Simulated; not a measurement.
System: rocksalt LiF, space group Fm-3m (No. 225), 2 atoms in the primitive cell. The cell is scaled uniformly. Level of theory: LDA, built-in PAW set, no spin polarisation, no spin-orbit coupling, 10×10×10 k mesh, 420 eV cutoff.

At a = 4.028 Å the lowest conduction level lies 8.84 eV (Γ) above the valence top at Γ.

How does this level move from a = 3.946 Å to a = 4.107 Å?

Answer. Γ falls by 1.08 eV. A straight line against ln V has a slope of −9.0 eV at Γ.

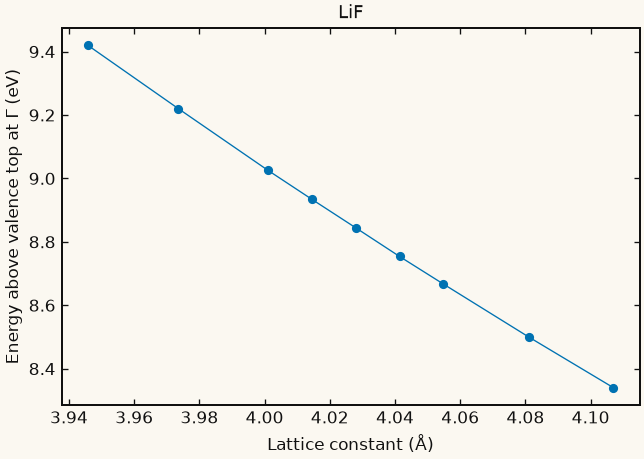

Lowest conduction level at Γ, counted from the valence-band top at Γ.

| cell | Γ (eV) | pressure (GPa) |
| --- | --- | --- |
| a = 3.946 Å | 9.42 | −2.3 |
| a = 3.974 Å | 9.22 | −3.9 |
| a = 4.001 Å | 9.03 | −5.2 |
| a = 4.015 Å | 8.93 | −5.9 |
| a = 4.028 Å | 8.84 | −6.5 |
| a = 4.041 Å | 8.75 | −7.0 |
| a = 4.055 Å | 8.67 | −7.6 |
| a = 4.081 Å | 8.50 | −8.5 |
| a = 4.107 Å | 8.34 | −9.4 |

The PAW data sets were made with another functional. LDA, GGA and most meta-GGA functionals understate gaps.

Time and hardware: 9 timed runs behind this (inputs of 2 atoms) took 1 to 7.3 s of wall time each (median 1.3 s), on one thread of Arm Neoverse V1 or Arm Neoverse V2. The hosts were shared, and the program was a development build.
